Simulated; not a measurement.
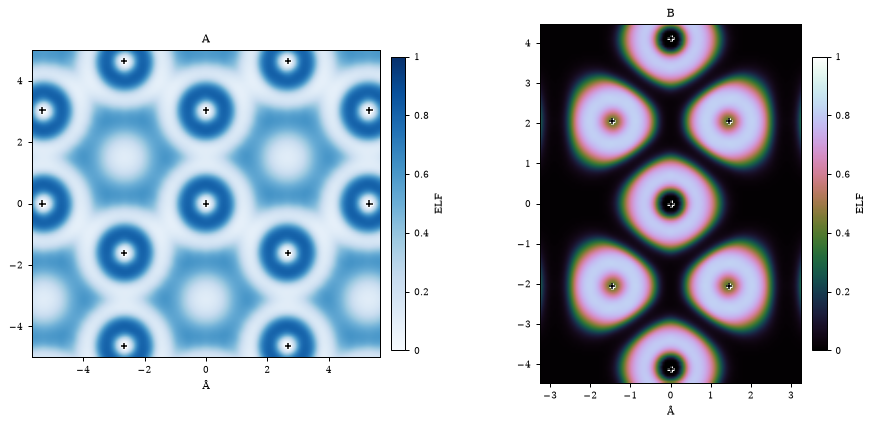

The ELF of 2 systems, each on a plane through atoms (crosses mark nuclei in the plane).

Method: DFT, PAW plane waves, r2SCAN.

System 1: Zr$_{2}$Ni, the (110) plane of the conventional cell. Space group I4/mcm; computed pressure about −6 GPa in this cell; computed without spin polarisation.

```
Zr Ni
1.0
     6.58023    0.00000    0.00000
     0.00000    6.58023    0.00000
     0.00000    0.00000    5.32453
Zr Ni
8 4
Direct
  0.16290 0.66290 0.00000
  0.66290 0.16290 0.50000
  0.33710 0.16290 0.00000
  0.83710 0.66290 0.50000
  0.83710 0.33710 0.00000
  0.33710 0.83710 0.50000
  0.16290 0.33710 0.50000
  0.66290 0.83710 0.00000
  0.00000 0.00000 0.25000
  0.50000 0.50000 0.75000
  0.00000 0.00000 0.75000
  0.50000 0.50000 0.25000
```

System 2: EuF$_{2}$, the (011) plane of the conventional cell. Space group Fm-3m; built by placing these elements on a known structure type; site moments Eu: +6.8 μB (×4) in one cell of 12 atoms (parallel main moments, as the calculation's own cell holds one site of this kind); no Hubbard U on the f states and no spin–orbit coupling; spin-polarised.

```xyz
12
Lattice="5.8188 0.0000 0.0000 0.0000 5.8188 0.0000 0.0000 0.0000 5.8188" Properties=species:S:1:pos:R:3 pbc="T T T"
Eu    0.0000    0.0000    0.0000
Eu    2.9094    2.9094    0.0000
Eu    2.9094    0.0000    2.9094
Eu    0.0000    2.9094    2.9094
F     1.4547    1.4547    1.4547
F     4.3641    4.3641    1.4547
F     4.3641    1.4547    4.3641
F     1.4547    4.3641    4.3641
F     4.3641    1.4547    1.4547
F     1.4547    4.3641    1.4547
F     1.4547    1.4547    4.3641
F     4.3641    4.3641    4.3641
```

**Which map belongs to which system?**

Panel A is system 1, Zr$_{2}$Ni: the plane holds Zr. Zr–Zr (3.03 Å): the ELF is about 0.10 at the midpoint: no shared electron pair shows on this line. Panel B is system 2, EuF$_{2}$: the plane holds Eu and F. Eu–F (2.52 Å): the ELF is about 0.10 at the midpoint; no localised pair shows between them.

Time and hardware: of two timed runs behind this (inputs of 3 to 6 atoms), the shorter took 18 s of wall time and the longer 60 s, on one thread (processor not recorded). The program was a development build.
